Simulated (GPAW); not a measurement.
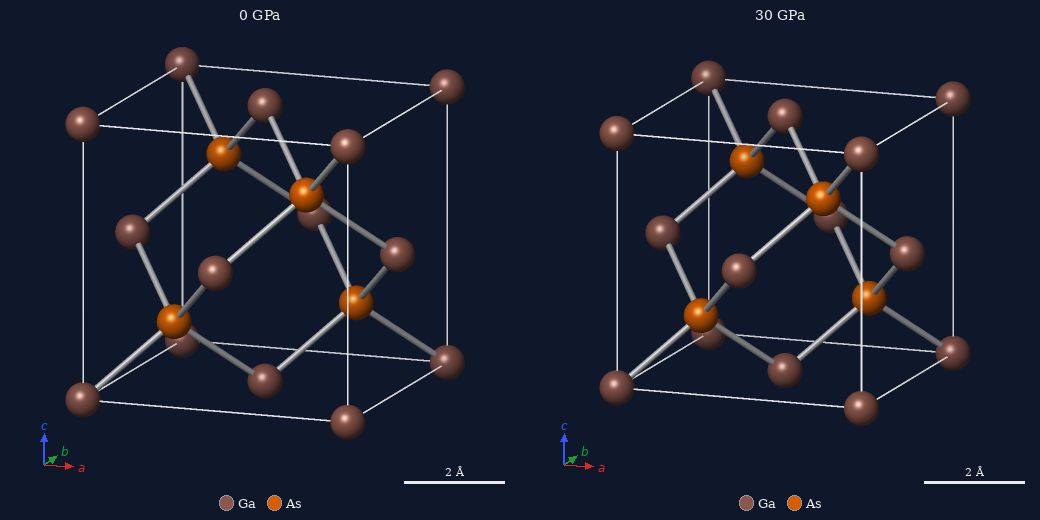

GaAs, zinc blende type, space group F-43m (No. 216), relaxed (cell and atoms) under a series of hydrostatic pressures; the conventional cell is drawn at the lowest and the highest, to one scale (sticks follow a distance rule). The start was a structure as deposited in the Crystallography Open Database.

Alike in all runs: GPAW 26.7.0; functional PBEsol; potentials PAW data sets generated in the run's folder for this functional; cutoff 600 eV; k mesh 8 × 8 × 8 on the run's cell of 2 atoms; occupations fermi-dirac, width 0.05 eV; no spin polarisation; no spin-orbit coupling.

```tsv
pressure (GPa)	volume (Å³/atom)	a (Å)	gap (eV)
0.0	22.981	5.686	0.38
2.0	22.387	5.637	0.58
5.0	21.631	5.573	0.85
9.9	?	?	?
20.0	19.135	5.349	0.99
30.0	18.059	5.247	0.84
```

Question: Fit a third-order Birch-Murnaghan equation to the rows given and use it to fill in the volume that is left out.

Answer: The fit gives V0 = 22.98 Å³/atom, B0 = 72 GPa and B0′ = 4.5, which puts the volume at 9.9 GPa at 20.63 Å³/atom. The run gave volume 20.626 Å³/atom; a 5.485 Å; gap 1.17 eV.

Question: How does the gap move over the whole range?

Answer: It turns on the way: 0.38 eV at the start, 1.17 eV at 10 GPa and 0.84 eV at the end.

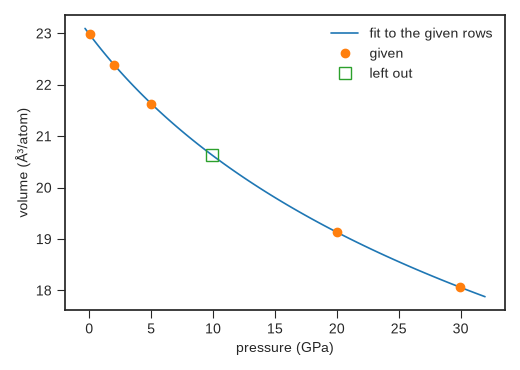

Volume against pressure, with the fit. The structure was kept in its own symmetry, so a change to another phase within this range wouldn't be seen. Gaps are the least found on the k-mesh, which can miss the band edges.

Caveat: later steps reuse the first step's grids.

Time and hardware: 6 timed runs behind this (PBEsol cell relaxation; inputs of 2 atoms) took 32 to 51 s of wall time each (median 41 s), on one thread of Arm Neoverse V1. The hosts were shared with other jobs, which can slow a run.
